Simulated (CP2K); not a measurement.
## Energy of Al along an even scaling of the cell

System: Al (1 atom in the cell).
Method: Kohn-Sham DFT of a periodic cell, r2SCAN, GTH-SCAN with UZH-TZVP basis, no spin polarisation (CP2K 2026.2).

The 6 runs differ only in the geometry, by an even scaling of the cell at fixed fractional positions. The structure derives from a Materials Project entry.

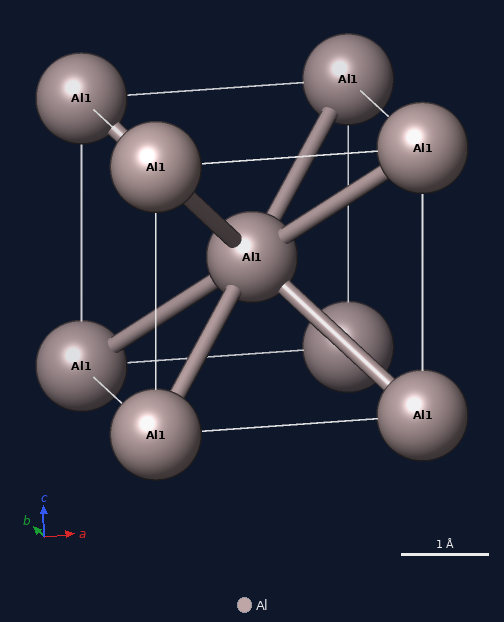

Figure 1. The structure of run 4 (ball-and-stick view of the cell 2 times as large as that of the calculation, set on its symmetry axes, seen slightly off an axis; atoms are numbered from 1 in the order of the input).

### Input of run 4
```
&GLOBAL
  PROJECT al_eos
  RUN_TYPE ENERGY_FORCE
  PRINT_LEVEL LOW
&END GLOBAL
&FORCE_EVAL
  METHOD QS
  STRESS_TENSOR ANALYTICAL
  &DFT
    BASIS_SET_FILE_NAME BASIS_MOLOPT_UZH
    POTENTIAL_FILE_NAME POTENTIAL_UZH
    WFN_RESTART_FILE_NAME previous-RESTART.kp
    &MGRID
      CUTOFF 675
      REL_CUTOFF 60
      NGRIDS 4
    &END MGRID
    &QS
      METHOD GPW
      EPS_DEFAULT 1.0E-10
    &END QS
    &KPOINTS
      SCHEME MONKHORST-PACK 12 12 12
      GAMMA_CENTERED T
      SYMMETRY T
      SYMMETRY_BACKEND SPGLIB
    &END KPOINTS
    &SCF
      SCF_GUESS RESTART
      EPS_SCF 1.0E-6
      MAX_SCF 100
      ADDED_MOS 8
      CHOLESKY OFF
      EPS_EIGVAL 1.0E-7
      &DIAGONALIZATION ON
        ALGORITHM STANDARD
      &END DIAGONALIZATION
      &MIXING ON
        METHOD BROYDEN_MIXING
        ALPHA 0.4
        BETA 1.5
        NBUFFER 8
      &END MIXING
      &SMEAR ON
        METHOD FERMI_DIRAC
        ELECTRONIC_TEMPERATURE 1160.45
      &END SMEAR
    &END SCF
    &XC
      &XC_FUNCTIONAL
        &MGGA_X_R2SCAN
        &END MGGA_X_R2SCAN
        &MGGA_C_R2SCAN
        &END MGGA_C_R2SCAN
      &END XC_FUNCTIONAL
    &END XC
    &PRINT
      &KPOINTS ON
      &END KPOINTS
      &MULLIKEN ON
      &END MULLIKEN
      &MO ON
        ENERGIES T
        OCCUPATION_NUMBERS T
        &EACH
          QS_SCF 0
        &END EACH
        ADD_LAST NUMERIC
      &END MO
    &END PRINT
  &END DFT
  &SUBSYS
    &CELL
      A 2.7743242788 0.0000000000 0.0000000000
      B -0.9247747596 2.6156580144 0.0000000000
      C -0.9247747596 -1.3078290072 2.2652262881
      PERIODIC XYZ
    &END CELL
    &COORD
      Al  0.0000000000 0.0000000000 0.0000000000
    &END COORD
    &KIND Al
      BASIS_SET TZVP-MOLOPT-SCAN-GTH-q3
      POTENTIAL GTH-SCAN-q3
    &END KIND
    &PRINT
      &ATOMIC_COORDINATES ON
      &END ATOMIC_COORDINATES
      &CELL ON
      &END CELL
    &END PRINT
  &END SUBSYS
  &PRINT
    &FORCES ON
    &END FORCES
    &STRESS_TENSOR ON
    &END STRESS_TENSOR
  &END PRINT
&END FORCE_EVAL
```

Command:
```bash
OMP_NUM_THREADS=1 cp2k.psmp -i al_eos.inp -o al_eos.out
```

Run 5 differs from it as follows:
```diff
-      A 2.7743242788 0.0000000000 0.0000000000
-      B -0.9247747596 2.6156580144 0.0000000000
-      C -0.9247747596 -1.3078290072 2.2652262881
+      A 2.7923398764 0.0000000000 0.0000000000
+      B -0.9307799588 2.6326432827 0.0000000000
+      C -0.9307799588 -1.3163216413 2.2799359619
```

### Results, with one run withheld

| run | volume per atom (Å³) | free energy per atom, from the lowest run given (meV) | pressure (GPa) |
| --- | --- | --- | --- |
| 1 | 15.149 | 16.04 | 5.87 |
| 2 | 15.471 | 6.38 | 3.77 |
| 3 | 15.793 | 0.75 | 1.87 |
| 4 | 16.438 | 0.00 | −1.38 |
| 5 | 16.760 | ? | ? |
| 6 | 17.083 | 11.07 | −4.03 |

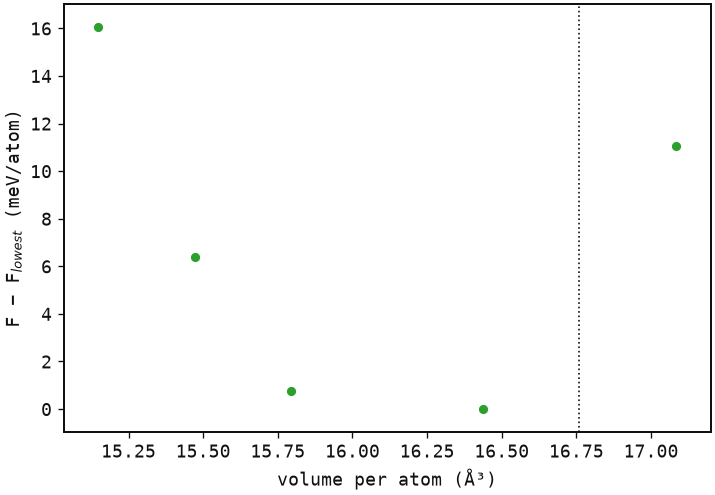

Figure 2. Free energy per atom of the runs given; the dotted line marks run 5.

What should run 5 give?

A cubic polynomial in V^(−2/3) (the Birch–Murnaghan form), fitted to the 5 runs given, misses them by under 0.01 meV per atom. With x = V^(−2/3) − 0.15774 Å⁻², it reads F = −0.73372 + 899.99 x + 3.7342e+05 x² + 2.9702e+05 x³ (meV per atom). At run 5 it gives 4.20 meV per atom, and the run itself gives 4.21. The slope of the fit gives a pressure −dF/dV of −2.77 GPa there, and the run prints −2.77 GPa. The fit has its minimum at 16.147 Å³ per atom, where V d²F/dV² gives 80.5 GPa: the bulk modulus at this level, since symmetry fixes the shape and the positions.

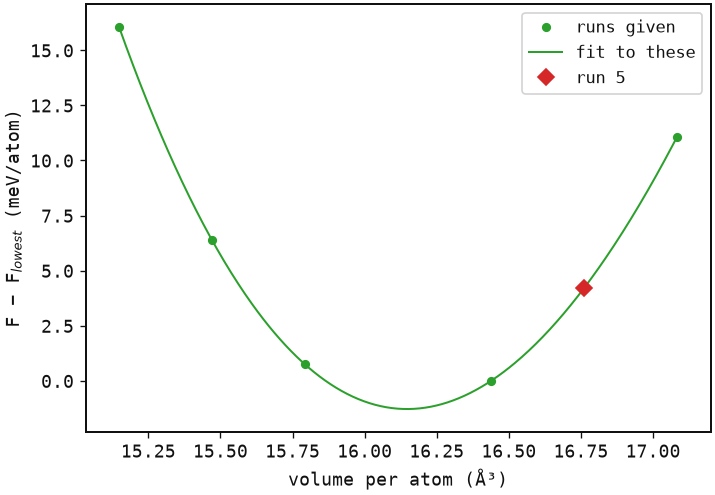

Figure 3. The fit and the withheld run.

### Some lines of the output (run 5)
```
[...]
 CELL| Volume [angstrom^3]:                                            16.760345
 CELL_REF| Volume [angstrom^3]:                                        16.760345
                        Smear method:                                FERMI_DIRAC
  Step     Update method      Time    Convergence         Total energy    Change
  Fermi energy:                                                 0.25199257941166
  Total energy:                                                -2.07243586304603
  Total energy (extrapolated to T->0):                         -2.07217487269611
 MO| E(Fermi):            0.251993 a.u.          6.857067 eV
```

Timing: 6 timed runs behind this (r2SCAN single point) took 65 to 90 s of wall time each (median 84 s), on one thread of Intel Xeon Platinum 8488C (Sapphire Rapids). The hosts were shared, so the times are rough.
